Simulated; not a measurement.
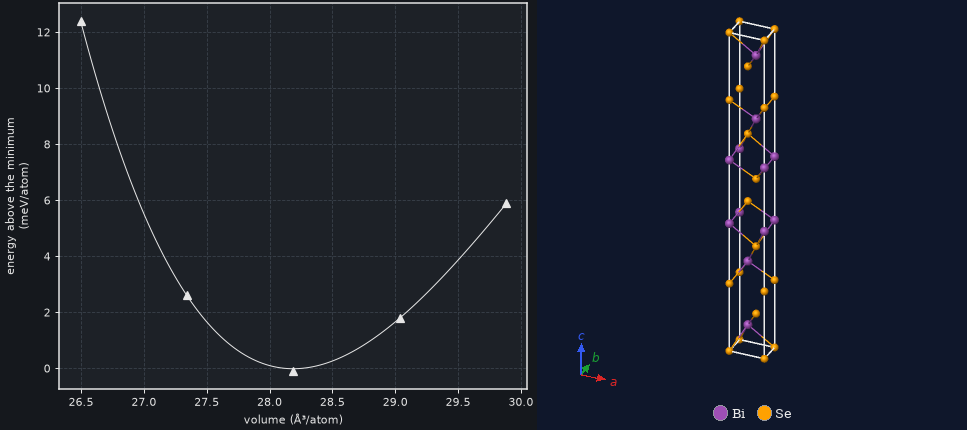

The plot gives the computed energy above the minimum against volume for Bi₂Se₃, space group R-3m (No. 166). The conventional cell is drawn beside the plot.

Structure:
```
Bi Se
1.0
     2.06517    1.19233    9.53991
    -2.06517    1.19233    9.53991
     0.00000   -2.38465    9.53991
Bi Se
2 3
Direct
  0.40026 0.40026 0.40026
  0.59974 0.59974 0.59974
  0.00000 0.00000 0.00000
  0.21164 0.21164 0.21164
  0.78836 0.78836 0.78836
```

How it was computed, with an electronic-structure code: third-order Birch-Murnaghan fit to density functional energies at scaled volumes of the given relaxed cell, shape and atoms relaxed at each volume (as far as symmetry leaves them free); energies count from the fitted minimum; plane waves with PAW datasets, Γ-centred k mesh. Level: PBEsol, no spin polarisation.

| setting | value |
| --- | --- |
| wave cutoff | 420 eV |
| k mesh | 12×12×12 |
| occupations | Gaussian |
| smearing width | 0.01 eV |

From this curve and the settings, what does the calculation give for the pressure and gap on the k mesh at the same points?

The pressure falls from 2.69 GPa at volume 26.497 Å³/atom to −0.94 GPa at 29.880 Å³/atom, and changes sign near 28.17 Å³/atom. The gap on the k mesh stays open and runs from 0.037 eV at volume 26.497 Å³/atom to 0.430 eV at 29.880 Å³/atom, with its least value, 0.034 eV, at 27.343 Å³/atom.

| volume (Å³/atom) | pressure (GPa) | gap on the k mesh (eV) |
| --- | --- | --- |
| 26.497 | 2.69 | 0.037 |
| 27.343 | 1.13 | 0.034 |
| 28.189 | −0.02 | 0.123 |
| 29.034 | −0.63 | 0.267 |
| 29.880 | −0.94 | 0.430 |

Note: a crossing between the sampled k points may be missed; pressure derivative unusual.

Time and hardware: 4 of the runs behind this (PBEsol fixed-volume relaxation; inputs of 5 atoms) needed 3.7 to 4.9 min of wall time each, on 2 threads of Intel Xeon Platinum 8175M (Skylake/Cascade Lake). Launch command: `dft run input.yaml --threads 2 --pin off --max-ram 5120MiB --backend cpu --events-out ev --progress --plain --runs-dir out`. The hosts were shared, and the program was a development build.
